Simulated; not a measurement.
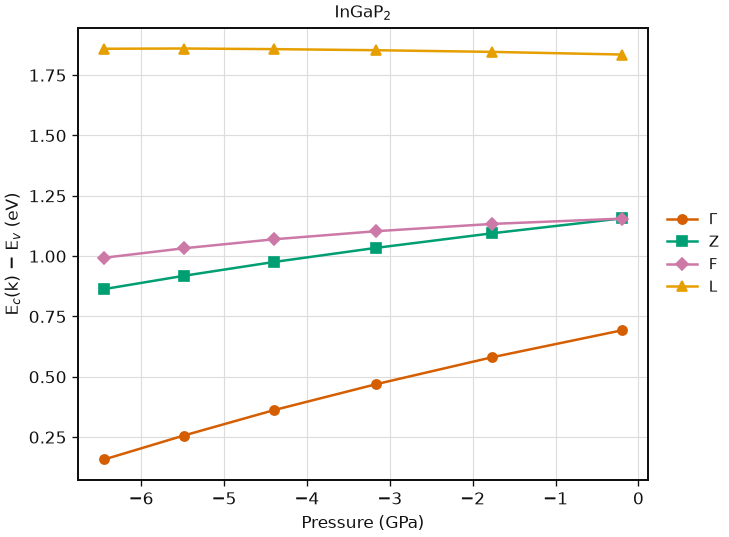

Lowest conduction level at each named k point, counted from the valence-band top at Γ. In reduced coordinates of the cell that was run, Z is (0.5, 0.5, 0.5), F is (0.5, 0.5, 0) and L is (0.5, 0, 0).

System: InGaP₂, space group R3m, 4 atoms in the primitive cell. The cell is scaled at fixed shape and fractional positions. At 23.62 Å³/atom, a = 4.055 Å, c = 19.903 Å (hexagonal axes). Computed with an electronic-structure code: LDA, built-in PAW, no spin polarisation, no spin-orbit coupling, 8×8×8 k mesh, 420 eV cutoff, Fermi-Dirac smearing of 0.05 eV.

Question: How does each level move from −6.4 GPa to −0.2 GPa?

Answer: Γ rises by 0.53 eV, Z rises by 0.30 eV, F rises by 0.17 eV and L stays within 0.02 eV.

Question: Which of these conduction levels is lowest, and does that change?

Answer: The lowest is the one at Γ, over the whole range, so among these points the gap stays direct.

Question: What are the pressure coefficients?

Answer: Straight lines through the points have slopes of +86 at Γ, +47 at Z, +26 at F and −4 at L (meV per GPa).

The values:
| pressure | Γ (eV) | Z (eV) | F (eV) | L (eV) | volume (Å³/atom) |
| --- | --- | --- | --- | --- | --- |
| −6.4 GPa | 0.16 | 0.86 | 0.99 | 1.86 | 24.56 |
| −5.5 GPa | 0.26 | 0.92 | 1.03 | 1.86 | 24.09 |
| −4.4 GPa | 0.36 | 0.98 | 1.07 | 1.86 | 23.62 |
| −3.2 GPa | 0.47 | 1.03 | 1.10 | 1.85 | 23.14 |
| −1.8 GPa | 0.58 | 1.09 | 1.13 | 1.85 | 22.67 |
| −0.2 GPa | 0.69 | 1.16 | 1.16 | 1.84 | 22.20 |

Spin-orbit coupling is left out, which matters for In. The PAW data sets were made with another functional. LDA, GGA and most meta-GGA functionals understate gaps. The cell comes from a database of computed structures, and whether it is the stable form of this composition wasn't checked.

Wall time of the runs with 4 atoms in the input: LDA single point (5 runs), 4.7 to 6.9 s each on 2 threads of AMD EPYC 7R13 (Zen 3); LDA band structure, 26 s on one thread of Intel Xeon at 2.3 GHz. Launch command of the longest: `dft run input.yaml --threads 1 --pin off --max-ram 3584MiB --backend cpu --events-out ev --progress --plain --runs-dir out`. The times give a sense of scale, and aren't a controlled comparison. The hosts were shared with other jobs. The program was a development build.
